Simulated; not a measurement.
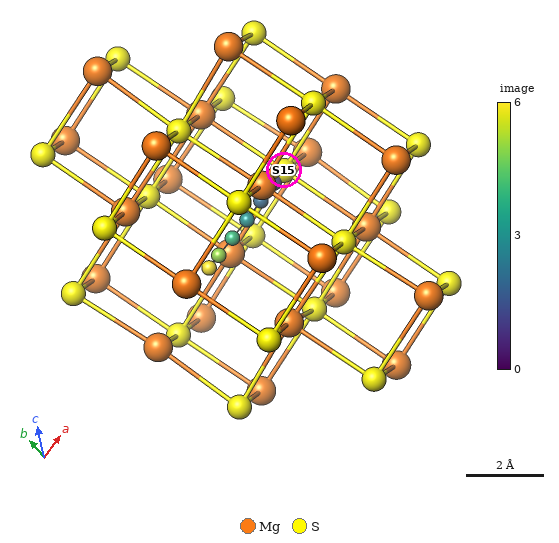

A nudged-elastic-band calculation for a defect cell of composition Mg8S7 with an S vacancy (15 atoms in the cell). Images are numbered from 0 (start) to 6 (end). The start is drawn whole; smaller spheres mark the moving atoms (S) in the later images, joined by lines and coloured by the number of the image. The picture is a ball-and-stick view of the atoms within 6.1 Å of the middle of the path, seen from a free direction. The moving atom is ringed, with any periodic copies. Bonds to atoms that aren't drawn are left out.

Theory: DFT, PAW plane waves, PBE.

Input
```yaml
crystal:
  lattice:
    - [0.0, 5.247772, 5.247772]
    - [5.247772, 0.0, 5.247772]
    - [5.247772, 5.247772, 0.0]
  atoms:
    - { symbol: Mg, position: [0.00102514, 0.00367787, 0.00206803] }
    - { symbol: S, position: [0.25304418, 0.25341254, 0.24063197] }
    - { symbol: Mg, position: [-0.00426048, 0.002384, 0.50152583] }
    - { symbol: S, position: [0.25013773, 0.25543771, 0.74485033] }
    - { symbol: Mg, position: [0.00234029, 0.49845908, 0.00100299] }
    - { symbol: S, position: [0.25282112, 0.75147447, 0.24392817] }
    - { symbol: Mg, position: [0.00883608, 0.50039397, 0.4940648] }
    - { symbol: Mg, position: [0.49432762, 0.00264604, 0.00126556] }
    - { symbol: S, position: [0.75360079, 0.25177267, 0.24853462] }
    - { symbol: Mg, position: [0.49921721, -0.00475631, 0.50056721] }
    - { symbol: S, position: [0.75084065, 0.24924714, 0.74913363] }
    - { symbol: Mg, position: [0.49912614, 0.49537115, 0.00266207] }
    - { symbol: S, position: [0.74896521, 0.74888124, 0.24994208] }
    - { symbol: Mg, position: [0.49827179, 0.49817838, 0.50393421] }
    - { symbol: S, position: [0.74488438, 0.75069015, 0.75714947] }
kpoints:
  mp_grid: { grid: [2, 2, 2] }
magnetization:
  spin_polarized: false
scf:
  occupations: { method: fermi_dirac, width: 0.1 }
hamiltonian:
  pseudopotentials: { kind: paw }
  xc: pbe
basis:
  ecutwfc: 420
neb:
  images: 5
  relax_end_points: true
  climbing: true
  f_tol: 0.1
  max_iterations: 40
  order_check: false
  final_atoms:
    - { symbol: Mg, position: [0.00102514, 0.00367787, 0.00206803] }
    - { symbol: S, position: [0.25304418, 0.25341254, 0.24063197] }
    - { symbol: Mg, position: [-0.00426048, 0.002384, 0.50152583] }
    - { symbol: S, position: [0.25013773, 0.25543771, 0.74485033] }
    - { symbol: Mg, position: [0.00234029, 0.49845908, 0.00100299] }
    - { symbol: S, position: [0.25282112, 0.75147447, 0.24392817] }
    - { symbol: Mg, position: [0.00883608, 0.50039397, 0.4940648] }
    - { symbol: Mg, position: [0.49432762, 0.00264604, 0.00126556] }
    - { symbol: S, position: [0.75360079, 0.25177267, 0.24853462] }
    - { symbol: Mg, position: [0.49921721, -0.00475631, 0.50056721] }
    - { symbol: S, position: [0.75084065, 0.24924714, 0.74913363] }
    - { symbol: Mg, position: [0.49912614, 0.49537115, 0.00266207] }
    - { symbol: S, position: [0.74896521, 0.74888124, 0.24994208] }
    - { symbol: Mg, position: [0.49827179, 0.49817838, 0.50393421] }
    - { symbol: S, position: [0.25212359, 0.74632235, 0.74821492] }
```

Launched with:
```bash
dft run input.yaml --threads 4 --pin off --max-ram 8192MiB --backend cpu --events-out ev --progress --plain --runs-dir out
```

Question: What moves, how far, and at what cost in energy?

Answer: It is a vacancy jump: a nearby atom moves into the empty site and leaves its own site empty. An S atom travels furthest, 3.71 Å from end to end, along −a, on a straight line. At the highest image its nearest neighbour (Mg) is 2.27 Å away, against 2.61 Å at the start, and the surrounding atoms stand up to 0.47 Å off the mean of their end positions. The two ends have nearly the same energy, and the highest point, image 3, lies 2.09 eV above the start. The band converged in 6 iterations. The largest component of the band force went from 9.2 to 0.04 eV/Å. The climbing image converged on the top of the path. Its curvatures weren't checked. The force threshold of 0.1 eV/Å is loose, so the barrier is approximate.

Limits of the set-up: the k-point mesh may be coarse for a cell with partly filled bands; the periodic images lie only 7.4 Å apart, so the values are limited by the cell's size.

The run took 84 s on 4 threads of Intel(R) Xeon(R) Platinum 8259CL CPU @ 2.50GHz (Skylake/Cascade Lake) (shared host), peak memory 1.3 GiB.
